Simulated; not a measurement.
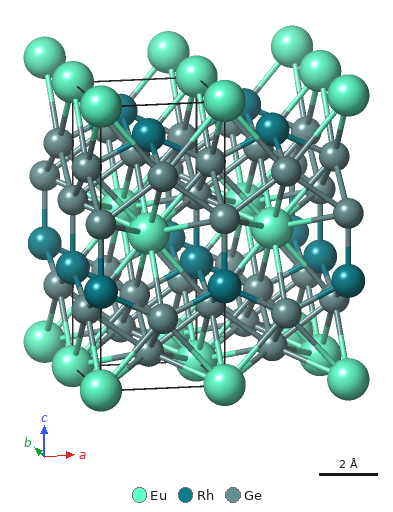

This is the input geometry for a relaxation of a crystal of EuGe₃Rh (set up in I4mm). A ball-and-stick model of the conventional cell (2 times the calculation's cell), repeated 2 × 2 × 1 with one cell outlined, seen slightly off an axis. Lengths and directions refer to the drawn axes.

The run lets cell and atoms move.

Level of theory: Kohn-Sham DFT of a periodic cell, PBEsol with D3(BJ), built-in PAW.

The input:
```yaml
crystal:
  lattice:
    - [-2.20491697, 2.20491697, 5.03500191]
    - [2.20491697, -2.20491697, 5.03500191]
    - [2.20491697, 2.20491697, -5.03500191]
  atoms:
    - { symbol: Eu, position: [0.00195683, 0.00195683, 0.0], spin: 7.0 }
    - { symbol: Rh, position: [0.3487667, 0.3487667, 0.0], spin: 0.6 }
    - { symbol: Ge, position: [0.58653914, 0.58653914, 0.0] }
    - { symbol: Ge, position: [0.74426867, 0.24426867, 0.5] }
    - { symbol: Ge, position: [0.24426867, 0.74426867, 0.5] }
hamiltonian:
  xc: pbesol
  pseudopotentials: { kind: paw }
  dispersion: d3bj
magnetization:
  spin_polarized: true
kpoints:
  mp_grid: { grid: [9, 9, 9] }
scf:
  occupations: { method: fermi_dirac, width: 0.05 }
output:
  forces: true
  stress: true
relax:
  f_tol: 0.01
  max_steps: 40
  cell: { stress_tol: 0.05 }
```

Run as
```bash
dft run input.yaml --threads 2 --pin off --max-ram 5632MiB --backend cpu --events-out ev --progress --plain --runs-dir out
```

Where does the relaxation end?

Answer. Over 4 accepted moves (5 points after the start) the energy falls by 0.123 eV per cell of the calculation. Largest force component: 0.13 eV/Å at the start, 0.0045 eV/Å at the end. The pressure goes from −6.15 to 0.01 GPa. The SCF was repeated once at an unchanged geometry on a basis and grid sized afresh for the cell, which shifted the energy by 2.4 meV per cell of the calculation at most. The Rh atom moves most relative to the cell: 0.010 Å along +c. Largest moves by element: Rh 0.010 Å, Ge 0.009 Å, Eu 0.008 Å. The drawn cell changes as follows: a = b 4.410 → 4.306 Å (−2.4 %), c 10.070 → 9.906 Å (−1.6 %); the volume changes by −6.2 %. Some distances before and after: Eu–Ge 3.289 → 3.212 Å, Eu–Ge 3.232 → 3.156 Å, Ge–Ge 2.717 → 2.655 Å, Eu–Ge 3.405 → 3.352 Å. The space group stays I4mm (No. 107).

Step by step:

```csv
step,"E − E(0), meV/atom","largest force component, eV/Å","pressure, GPa","volume, Å³/atom",note
0,0.00,0.1349,-6.15,19.583,
1,-23.19,0.1133,1.88,18.051,
2,-25.09,0.0287,-0.25,18.405,
3,-25.13,0.0248,0.02,18.367,
4,-25.15,0.0045,0.00,18.367,
5,-24.68,0.0045,0.01,18.367,"same geometry, new basis"
```

After the run, drawn alike:

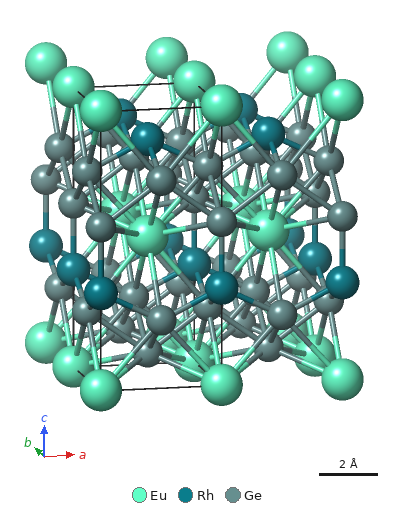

Limits of the set-up: 4f states are treated without a Hubbard U.

Timing: the PBEsol+D3(BJ) cell relaxation behind this (5 atoms in its input) took 2.9 min of wall time on 2 threads of Intel Xeon Platinum 8488C (Sapphire Rapids), with a peak memory of 0.86 GiB. The host was shared, and the program was a development build.
